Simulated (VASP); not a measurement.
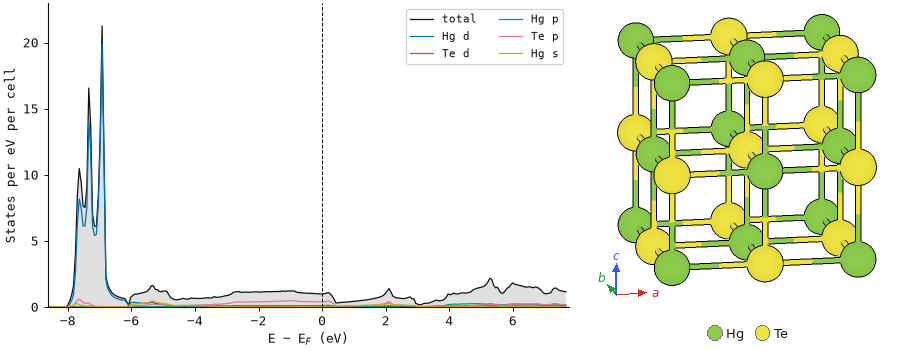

Density of states of rocksalt HgTe, space group Fm-3m (No. 225), 2 atoms in the primitive cell (cubic a = 5.843 Å), beside the structure. Computed with VASP: PBE, VASP PAW PBE potentials, release 64 (Hg, Te), no spin polarisation, no spin-orbit coupling, 12×12×12 k mesh in the self-consistent step, 520 eV cutoff, Fermi-Dirac smearing of 0.08 eV. Energies are counted from the Fermi level. The partial curves are projected inside the PAW spheres; the rest of the total lies in parts that aren't drawn and between the spheres.

It is a metal. The density of states at the Fermi level is about 1 per eV and cell (mean within 0.25 eV), or 0.51 per atom. By projected weight, the states within 0.3 eV of the Fermi level are Te p (63 %) and Hg d (17 %). The tallest peak in the window is at −6.9 eV; by projected weight it is Hg d almost alone (inside the spheres).

The density of states was taken on a 18×18×18 mesh with the tetrahedron method. Spin-orbit coupling is left out, which matters for Hg and Te. The usual form of HgTe is zincblende.

The VASP run behind this (2 atoms in its input) took 41 s on one MPI rank of Intel Xeon 6975P-C (Granite Rapids). The command was `mpirun -np 1 vasp_std > vasp.out`. The host was shared with other jobs.
